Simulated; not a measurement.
## Band-structure calculation of MoSi$_{2}$

- system: MoSi$_{2}$ (I4/mmm, 3 atoms in the cell)
- method: DFT, PBEsol, all-electron LAPW, scalar-relativistic, no spin polarisation

The structure derives from an entry of the Crystallography Open Database. Figures and captions count atoms from 1; the log counts them from 0 in places.

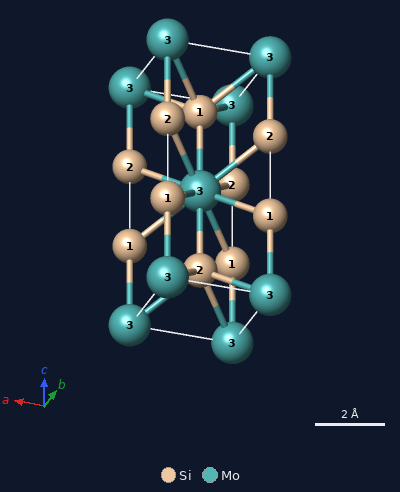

The structure (ball-and-stick view of the cell 2 times as large as that of the calculation, set on its symmetry axes, seen at an oblique angle; atoms are numbered from 1 in the order of the input). An atom can appear more than once, as a periodic image.

Summary:

| quantity | value |
| --- | --- |
| outcome | converged |
| space group (tolerance 0.01 Å) | I4/mmm (139) |
| electrons in bands | 48 |
| free energy | −125877.0395 eV |
| Fermi energy | 18.020 eV |
| pressure | −2.68 GPa |
| electronic character | metal |
| largest force (length of the vector) | 0.326 eV/Å |
| hardware | 1 thread of Intel Xeon @ 2.50GHz (Skylake/Cascade Lake), 96 GiB of memory available, shared host |
| wall time | 2.2 min |
| peak memory | 1.1 GiB |

Input:
```yaml
crystal:
  lattice:
    - [-1.6, 1.6, 3.9305]
    - [1.6, -1.6, 3.9305]
    - [1.6, 1.6, -3.9305]
  atoms:
    - { symbol: Si, position: [0.333, 0.333, 0.0] }
    - { symbol: Si, position: [0.667, 0.667, 0.0] }
    - { symbol: Mo, position: [0.0, 0.0, 0.0] }
kpoints:
  mp_grid: { grid: [16, 16, 16] }
  band_path:
    path:
      - [0.0, 0.0, 0.0]
      - [0.0, 0.0, 0.5]
      - [0.25, 0.25, 0.25]
      - [0.0, 0.5, 0.0]
      - [0.0, 0.0, 0.0]
      - [0.5, 0.5, -0.5]
      - [0.2914270847, 0.7085729153, -0.2914270847]
      - [-0.2914270847, 0.2914270847, 0.2914270847]
      - [0.0, 0.0, 0.0]
    npoints: 14
scf:
  occupations: { method: fermi_dirac, width: 0.08 }
hamiltonian:
  xc: pbesol
  pseudopotentials: { kind: all_electron, lapw: { basis_error: 0.001 } }
output:
  forces: true
  stress: true
  eigenvalues: true
  populations: true
  dos: { projected: true, de: 0.2, e_range: [-14, 8] }
```

Launched with:
```bash
dft run input.yaml --threads 1 --pin off --max-ram 4096MiB --backend cpu --events-out ev --progress --plain --runs-dir out
```

Log:
```
Si: projections on atomic orbitals take those of the free atom 1s2 2s2 2p6 3s2 3p2, of charge +0.00 (hamiltonian.pseudopotentials.projection_atoms)
Mo: projections on atomic orbitals take those of the free atom 1s2 2s2 2p6 3s2 3p6 3d10 4s2 4p6 4d5 5s1, of charge +0.00 (hamiltonian.pseudopotentials.projection_atoms)
LAPW: plane waves up to 7.649 Å⁻¹, error target 1.0e-3 eV per atom; small_component_spin mean_spin; Si in spheres of 1.170 Å, 12 of its electrons in bands, Dirac shells []; Mo in spheres of 1.446 Å, 24 of its electrons in bands, Dirac shells [] (how accurate: hamiltonian.pseudopotentials.lapw.basis_error, Limitations)
Engine: dft, x86_64-unknown-linux-gnu
Pseudopotentials: kind: all_electron
Pseudopotential: Si, LAPW, valence charge 12, lapw/all_electron/scalar/gaussian/Si, Koelling and Harmon's equation, gaussian nucleus
Pseudopotential: Mo, LAPW, valence charge 24, lapw/all_electron/scalar/gaussian/Mo, Koelling and Harmon's equation, gaussian nucleus
Functional definition: PBEsol
  exchange = pbesol_x
  correlation = pbesol_c
Crystal: 3 atoms, lattice volume = 40.248 Å³
Basis set: ecut = 222.92884974272576 eV, 309 PW (Γ), FFT grids on a1+a3, a2+a3, a3, exchange–correlation at level 2
Bands: 29, of which v1, the nominal top of the filled ones, is band 24 counted from 1 (23 counted from 0)
Symmetry: 16 space group operations
Space group: I4/mmm (ITA 139), of the structure as read, at distance tolerance 3.4e-5 Å
k-points: 349 of 4096
Non-local potential: Si, projectors of the file, none
Non-local potential: Mo, projectors of the file, none
Initial density: superposition of atomic densities (chi_scale 0.1, normalization cell, long waves kept (reshape's long-wave potential 0.00 eV rms))
Initial wavefunctions: plane waves of lowest kinetic energy (no species holds an atomic orbital)
Functional: x = pbesol(κ = 0.804, μ = 0.12345679012345678), c = pbesol(β = 0.046)
iter 1 solved again at ethr=1.75e-3 eV; its pass at ethr=1.00e-1 eV (dr2=8.40e-1 eV) is discarded
SCF iter   1: F=—  HF=-125877.921200 eV  |F-HF|=—  |Δ(HF+E_count)|=         —  Δρ=4.25e-2  dr2=8.43e-1  ethr=1.75e-3  ⟨swp⟩=2.0  Hψ=67226  notcnv=0
preconditioner: auto → Kerker (q_TF=auto, 2.810 Å⁻¹)  [metal: Δε(μ)=0.014 eV  Ē_g=8.546 eV  σ=0.080 eV  W_gap=0.04  n_scr=14 (ndim 8)  ℏωp=21.9 eV  f_vac=0.000  D(μ)=0.46/eV (n_scr^D=0)]
SCF iter   2: F=—  HF=-125877.334594 eV  |F-HF|=—  |Δ(HF+E_count)|=   5.87e-1  Δρ=2.90e-2  dr2=6.69e-1  ethr=1.75e-3  ⟨swp⟩=3.0  Hψ=31533  notcnv=0
SCF iter   3: F=—  HF=-125877.068668 eV  |F-HF|=—  |Δ(HF+E_count)|=   2.66e-1  Δρ=1.40e-2  dr2=6.70e-2  ethr=1.39e-3  ⟨swp⟩=2.0  Hψ=28486  notcnv=0
SCF iter   4: F=—  HF=-125877.042291 eV  |F-HF|=—  |Δ(HF+E_count)|=         —  Δρ=3.82e-3  dr2=1.06e-2  ethr=1.40e-4  ⟨swp⟩=2.0  Hψ=28869  notcnv=0
the basis was enlarged: its passes take 365.9 KiB over the memory plan, 1 of 1 planned eigensolver slots
SCF iter   5: F=—  HF=-125877.041454 eV  |F-HF|=—  |Δ(HF+E_count)|=   8.37e-4  Δρ=2.04e-3  dr2=2.71e-3  ethr=2.21e-5  ⟨swp⟩=2.2  Hψ=28816  notcnv=0
SCF iter   6: F=—  HF=-125877.039959 eV  |F-HF|=—  |Δ(HF+E_count)|=   1.49e-3  Δρ=1.02e-3  dr2=7.06e-4  ethr=5.65e-6  ⟨swp⟩=2.0  Hψ=28652  notcnv=0
iter 7 solved again at ethr=7.84e-8 eV; its pass at ethr=1.47e-6 eV (dr2=3.76e-5 eV) is discarded
SCF iter   7: F=—  HF=-125877.039475 eV  |F-HF|=—  |Δ(HF+E_count)|=   4.84e-4  Δρ=2.35e-4  dr2=3.76e-5  ethr=7.84e-8  ⟨swp⟩=2.0  Hψ=49326  notcnv=0
SCF iter   8: F=—  HF=-125877.039453 eV  |F-HF|=—  |Δ(HF+E_count)|=   2.24e-5  Δρ=3.58e-5  dr2=8.81e-7  ethr=7.84e-8  ⟨swp⟩=2.0  Hψ=28645  notcnv=0
SCF iter   9: F=—  HF=-125877.039453 eV  |F-HF|=—  |Δ(HF+E_count)|=   8.14e-8  Δρ=1.52e-5  dr2=2.17e-7  ethr=1.84e-9  ⟨swp⟩=2.0  Hψ=28645  notcnv=0
SCF iter  10: F=-125877.039453 eV  HF=-125877.039453 eV  |F-HF|=1.59e-8  |Δ(HF+E_count)|=   5.65e-8  Δρ=3.14e-6  dr2=8.43e-9  ethr=4.53e-10  ⟨swp⟩=2.0  Hψ=28645  notcnv=0
SCF 1 converged in 10 iterations: F = -125877.039453 eV  dr2 = 8.43e-9
```

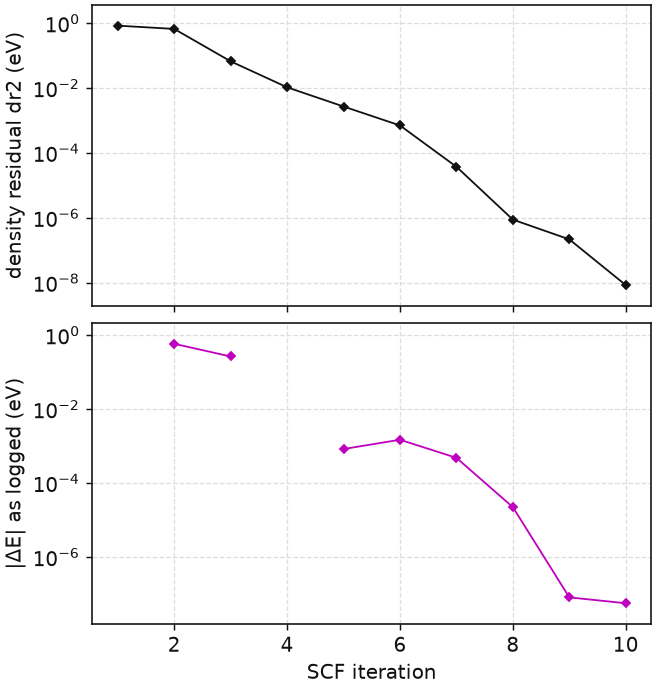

Convergence of the self-consistent field: density residual dr2 and size of the energy change against the SCF iteration. The residual falls at every step.

```
NSCF: frozen V_eff on 113 k-points
SCF converged after 10 iterations
Free energy (F): -125877.039453 eV
Harris-Foulkes:  -125877.039453 eV  (|F-HF|=1.59e-8)
Internal energy: -125877.033224 eV  (E = F + TS)
E sigma→0 (E₀):  -125877.036339 eV
Entropy (-TS):   -0.006229 eV (-2.076 meV/atom)
Fermi energy:    18.019644 eV
--- Per-component energies (eV) ---
  E_band       = -3325.278638
  E_kinetic    = 129903.313739
  E_xc         = -4423.222975
  E_electrostatic = -251357.123988  (all electrons and nuclei)
  E_smearing   = -0.006229  (= −TS)
  E_closure    = 0.000000  (closes the sum)
  E_atoms      = -125851.974525  (free atoms, spherical and without spin; not in F)
  Σ components = -125877.039453   (vs F -125877.039453, Δ=0.00e0)
  Basis errors (estimates in eV, not in F): energy 3.2e-4 per atom: plane waves 2.8e-4 (1.5e-4 summed), levels above the bands 8.6e-30, relativity 1.0e-8, radial functions 4.2e-5, core shells 9.1e-7; eigenvalues (radial functions only) 1.8e-6; not estimated: angular momenta, meshes, grids; target (lapw.basis_error) 1.0e-3; muffin-tin radii Si 1.170 Å, Mo 1.446 Å
--- Forces (eV/Å), atoms counted from 1 ---
  atom   1  Si    -0.00000000     0.00000000     0.32634762
  atom   2  Si     0.00000000     0.00000000    -0.32634762
  atom   3  Mo     0.00000000    -0.00000000     0.00000000
  max |Σ_I F_I| component: 1.67e-16 eV/Å
--- Stress (GPa, compression-positive) ---
       -2.271124       0.000000       0.000000
        0.000000      -2.271124       0.000000
        0.000000       0.000000      -3.512383
  P = ⅓ Tr σ = -2.6849 GPa (-26.849 kbar)
--- Band table (eV; the first three rows and the last of 349) ---
  k-point 0: bands = ["-199.3151", "-199.2965", "-199.2840", "-199.2771", "-199.2771", "-115.9952", "-115.9933", "-72.2856", "-72.2856", "-72.2805", "-72.2805", "-72.2712", "-72.2643", "-42.6113", "-16.8014", "-16.6968", "-16.6968", "4.5763", "11.6792", "14.5713", "14.9762", "15.3732", "15.3732", "18.4480", "21.1079", "21.1180", "21.6659", "21.6659", "22.0865"]
  k-point 1: bands = ["-199.3151", "-199.2965", "-199.2840", "-199.2771", "-199.2771", "-115.9952", "-115.9933", "-72.2856", "-72.2854", "-72.2808", "-72.2805", "-72.2711", "-72.2643", "-42.6099", "-16.7994", "-16.7066", "-16.7051", "4.6974", "11.7884", "14.1282", "15.0122", "15.0588", "15.8513", "17.9977", "20.7340", "21.3578", "21.4680", "21.7191", "22.3794"]
  k-point 2: bands = ["-199.3151", "-199.2965", "-199.2840", "-199.2771", "-199.2771", "-115.9951", "-115.9934", "-72.2857", "-72.2848", "-72.2816", "-72.2805", "-72.2708", "-72.2644", "-42.6059", "-16.7939", "-16.7338", "-16.7289", "5.0540", "12.0870", "13.5474", "14.3345", "15.1245", "16.4316", "16.9658", "20.2927", "21.3937", "21.6547", "21.8323", "22.6228"]
  k-point 348: bands = ["-199.3151", "-199.2965", "-199.2840", "-199.2771", "-199.2771", "-115.9949", "-115.9936", "-72.2858", "-72.2858", "-72.2803", "-72.2803", "-72.2681", "-72.2674", "-42.6106", "-16.8259", "-16.6984", "-16.6984", "6.4047", "8.0283", "14.4959", "15.7260", "17.4413", "17.4413", "17.5116", "17.5116", "18.5827", "22.6455", "23.1796", "23.9108"]
--- Löwdin populations: 3 sites ---
  site symbol       q [e]
     0     Si     13.8588
     1     Si     13.8588
     2     Mo     42.0841
  spilling = 0.002832 (of n_electrons = 70.000000)
```

File dos.tsv:
```
# E-E_F[eV]	g_bin_mean(E)[states/eV]	N(E)
# format = dft-dos/2
# fermi_ev = 18.019644
# fermi_mp_grid = 16 16 16
# fermi_mp_shift = 0 0 0
# tetrahedron_fermi_ev = 18.016889
# g_bin_mean(E): the states in a bin one row spacing wide, centred on E, divided by that spacing. States that the method places at a single energy (under output.dos.method: tetrahedron, those of a tetrahedron whose four corners have one energy) are counted whole in the row whose bin holds that energy (on the edge of two bins, in the lower row). The sum of g_bin_mean over a run of rows, times the row spacing, is the number of states from half a spacing under the first of them to half a spacing over the last (a plain sum, not the trapezoid rule).
-14.000000	0.000000e0	3.400000e1
-13.800000	0.000000e0	3.400000e1
-13.600000	0.000000e0	3.400000e1
-13.400000	3.457006e-2	3.400041e1
-13.200000	1.183012e-1	3.401712e1
-13.000000	1.676566e-1	3.404611e1
-12.800000	2.101383e-1	3.408423e1
-12.600000	2.476930e-1	3.412990e1
-12.400000	2.854662e-1	3.418338e1
-12.200000	3.213675e-1	3.424394e1
-12.000000	3.625254e-1	3.431218e1
-11.800000	4.080879e-1	3.438912e1
-11.600000	4.785111e-1	3.447754e1
-11.400000	5.013142e-1	3.457671e1
-11.200000	5.070972e-1	3.467770e1
-11.000000	5.153085e-1	3.477990e1
-10.800000	5.236406e-1	3.488366e1
-10.600000	5.346267e-1	3.498967e1
-10.400000	5.446163e-1	3.509738e1
-10.200000	5.604950e-1	3.520778e1
-10.000000	5.943748e-1	3.532208e1
-9.800000	7.821437e-1	3.545858e1
-9.600000	7.036747e-1	3.561390e1
-9.400000	6.632787e-1	3.574492e1
-9.200000	8.504994e-1	3.588693e1
-9.000000	1.217088e0	3.611627e1
-8.800000	7.297019e-1	3.629915e1
-8.600000	1.025347e0	3.646102e1
-8.400000	9.789038e-1	3.668184e1
-8.200000	8.387786e-1	3.685928e1
-8.000000	7.662739e-1	3.701954e1
-7.800000	7.068175e-1	3.716648e1
-7.600000	6.472763e-1	3.730164e1
-7.400000	5.878159e-1	3.742534e1
-7.200000	5.393163e-1	3.753776e1
-7.000000	4.982318e-1	3.764061e1
-6.800000	4.877038e-1	3.773912e1
-6.600000	4.631644e-1	3.783359e1
-6.400000	5.462533e-1	3.793049e1
-6.200000	1.005258e0	3.807597e1
-6.000000	1.450370e0	3.833769e1
-5.800000	1.292291e0	3.861389e1
-5.600000	1.083427e0	3.885176e1
-5.400000	1.107876e0	3.906153e1
-5.200000	1.246056e0	3.929820e1
-5.000000	1.133178e0	3.955746e1
-4.800000	6.137033e-1	3.972017e1
-4.600000	5.974358e-1	3.983202e1
-4.400000	8.891140e-1	3.997874e1
-4.200000	1.000731e0	4.016877e1
-4.000000	1.238537e0	4.038869e1
-3.800000	1.828717e0	4.068412e1
-3.600000	1.633858e0	4.106132e1
-3.400000	1.281198e0	4.134374e1
-3.200000	1.650808e0	4.161245e1
-3.000000	2.066732e0	4.199861e1
-2.800000	2.773785e0	4.248805e1
-2.600000	3.546510e0	4.308751e1
-2.400000	4.206019e0	4.386496e1
-2.200000	4.544657e0	4.475133e1
-2.000000	3.739193e0	4.562644e1
-1.800000	2.265831e0	4.624506e1
-1.600000	1.592079e0	4.659175e1
-1.400000	1.275421e0	4.688399e1
-1.200000	1.037562e0	4.711021e1
-1.000000	9.671405e-1	4.730680e1
-0.800000	9.750414e-1	4.749970e1
-0.600000	1.031946e0	4.770126e1
-0.400000	6.013236e-1	4.788681e1
-0.200000	2.514341e-1	4.794996e1
0.000000	2.588505e-1	4.800070e1
0.200000	2.923570e-1	4.805514e1
0.400000	5.913021e-1	4.813558e1
0.600000	6.931703e-1	4.827040e1
0.800000	8.494811e-1	4.842703e1
1.000000	8.686834e-1	4.859723e1
1.200000	1.023239e0	4.878228e1
1.400000	1.281381e0	4.901124e1
1.600000	1.722687e0	4.930320e1
1.800000	2.132326e0	4.969504e1
2.000000	2.596835e0	5.016942e1
2.200000	2.695575e0	5.070100e1
2.400000	2.267947e0	5.121111e1
2.600000	1.684325e0	5.161160e1
2.800000	1.378607e0	5.190448e1
3.000000	1.421806e0	5.218438e1
3.200000	1.560345e0	5.247337e1
3.400000	2.195061e0	5.284430e1
3.600000	2.193132e0	5.330468e1
3.800000	1.876383e0	5.370949e1
4.000000	1.893371e0	5.407794e1
4.200000	2.181630e0	5.448028e1
4.400000	2.216380e0	5.493965e1
4.600000	1.703796e0	5.532722e1
4.800000	1.643039e0	5.565513e1
5.000000	1.680891e0	5.598903e1
5.200000	1.512169e0	5.631202e1
5.400000	1.378715e0	5.659641e1
5.600000	1.404478e0	5.687480e1
5.800000	1.339698e0	5.715149e1
6.000000	1.097325e0	5.739826e1
6.200000	8.775104e-1	5.759661e1
6.400000	6.548426e-1	5.774807e1
6.600000	4.354047e-1	5.785581e1
6.800000	2.751565e-1	5.792621e1
7.000000	1.627949e-1	5.796938e1
7.200000	8.401283e-2	5.799439e1
7.400000	0.000000e0	5.800000e1
7.600000	0.000000e0	5.800000e1
7.800000	0.000000e0	5.800000e1
8.000000	0.000000e0	5.800000e1
```

File populations.tsv:
```
# site	symbol	l	j	q
# orbitals = lowdin
# n_electrons = 70.000000
# spilling = 0.002832
# projection_atom_Si: 1s2 2s2 2p6 3s2 3p2
# projection_atom_Mo: 1s2 2s2 2p6 3s2 3p6 3d10 4s2 4p6 4d5 5s1
0	Si	0_1S	-	1.999819
0	Si	0_2S	-	1.986146
0	Si	0_3S	-	1.164521
0	Si	1_2P	-	5.996653
0	Si	1_3P	-	2.711674
1	Si	0_1S	-	1.999819
1	Si	0_2S	-	1.986146
1	Si	0_3S	-	1.164521
1	Si	1_2P	-	5.996653
1	Si	1_3P	-	2.711674
2	Mo	0_1S	-	1.999995
2	Mo	0_2S	-	1.999768
2	Mo	0_3S	-	1.995933
2	Mo	0_4S	-	1.930063
2	Mo	0_5S	-	0.462479
2	Mo	1_2P	-	5.999999
2	Mo	1_3P	-	5.999908
2	Mo	1_4P	-	5.986412
2	Mo	2_3D	-	9.999962
2	Mo	2_4D	-	5.709611
```

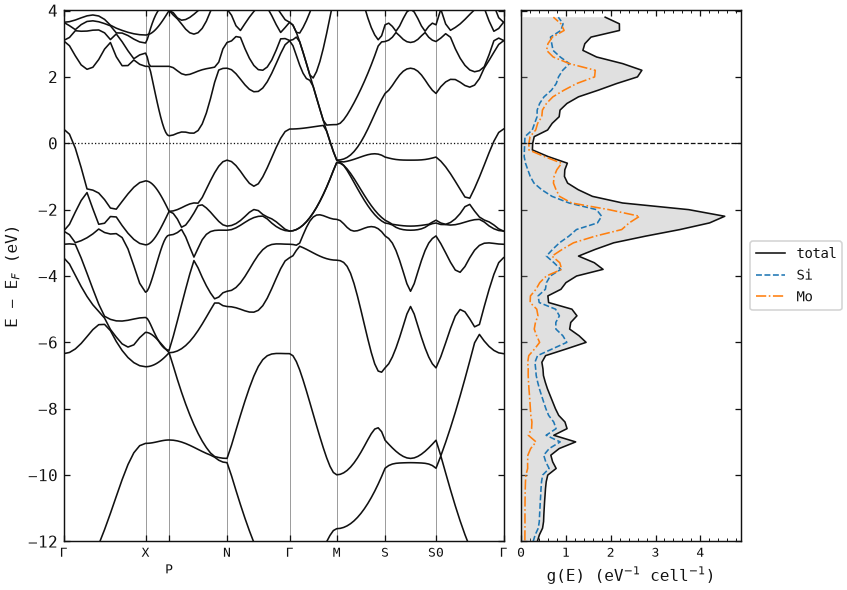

Band structure along Γ–X–P–N–Γ–M–S–S0–Γ and density of states (projected on atomic shells), with energies from the Fermi level. Bands cross the Fermi level: a metal at this level of theory.

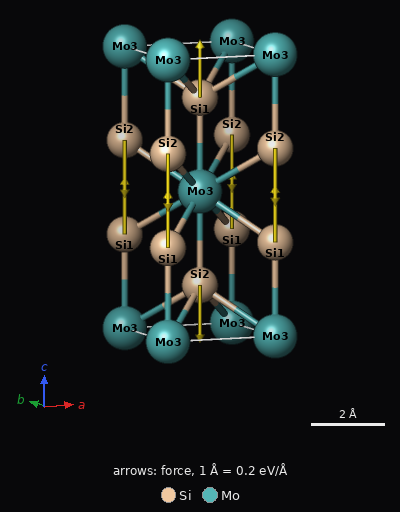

Forces on the atoms as yellow arrows (ball-and-stick view of the cell 2 times as large as that of the calculation, set on its symmetry axes, seen slightly off an axis; atoms are numbered from 1 in the order of the input). The largest act on Si1, Si2 (0.33 eV/Å). The geometry is not a stationary point of this energy.
